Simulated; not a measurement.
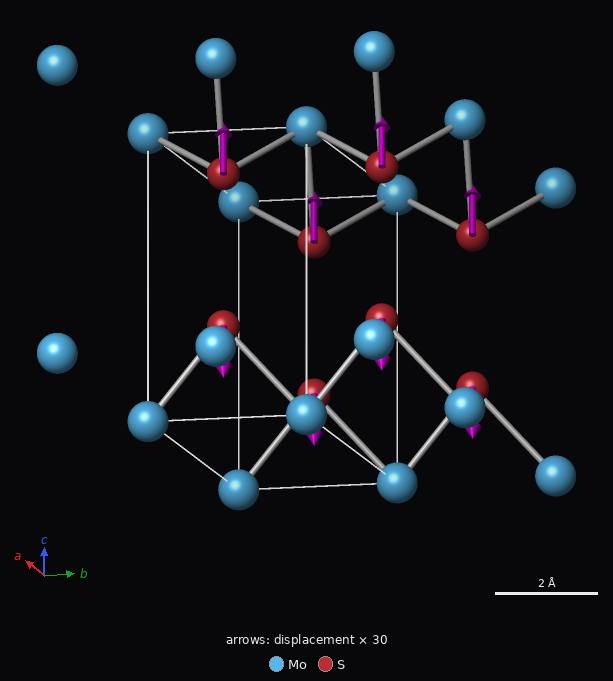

A relaxation of a crystal of MoS$_{2}$ (built on the database structure type). The starting structure is drawn; purple arrows show the displacements (the part carried along by the change of the cell is left out), magnified 30 times.

The picture is a ball-and-stick view of the cell of the calculation, repeated 2 × 2 × 1 with one cell outlined, seen from a free direction.

Level of theory: DFT, r2SCAN+rVV10, plane waves, PAW. (plane-wave cutoff 500 eV; k-point mesh 12 × 12 × 4; occupations fermi dirac; smearing width 0.02 eV; no spin polarisation; cell and atoms relaxed; force threshold 0.005 eV/Å)

Atoms of which element are displaced furthest, and by how much?

Answer. Sulfur: up to 0.040 Å, against 0.000 Å for molybdenum.

What happened in the run?

Answer. The largest moves relative to the cell, 0.040 Å, are those of S atoms. Mo stays in place. Cell: a = b 3.149 → 3.171 Å (+0.7 %), c 6.689 → 6.810 Å (+1.8 %). Volume +3.2 %. The space group stays P-6m2 (No. 187). After 4 accepted moves (6 points after the start) the energy has fallen by 2.8 meV per atom. The largest force component goes from 0.12 to under 0.0001 eV/Å. Pressure: 1.12 GPa at the start and 0.00 GPa at the end. The line search rejected the trial step at point 1 of the run, counted from 0. At 1 point the geometry stayed and the basis and grid were re-selected for the new cell (energy shift of 0.1 meV per atom at most each time).

A run of the r2SCAN+rVV10 relaxation behind this (3 atoms in its input) took 57 s of wall time on 2 threads of Arm Neoverse V1, with a peak memory of 0.61 GiB. Command: `dft run input.yaml --threads 2 --pin off --max-ram 2211MiB --backend cpu --events-out ev --progress --plain --runs-dir out`. The host was shared with other jobs. The program was a development build.
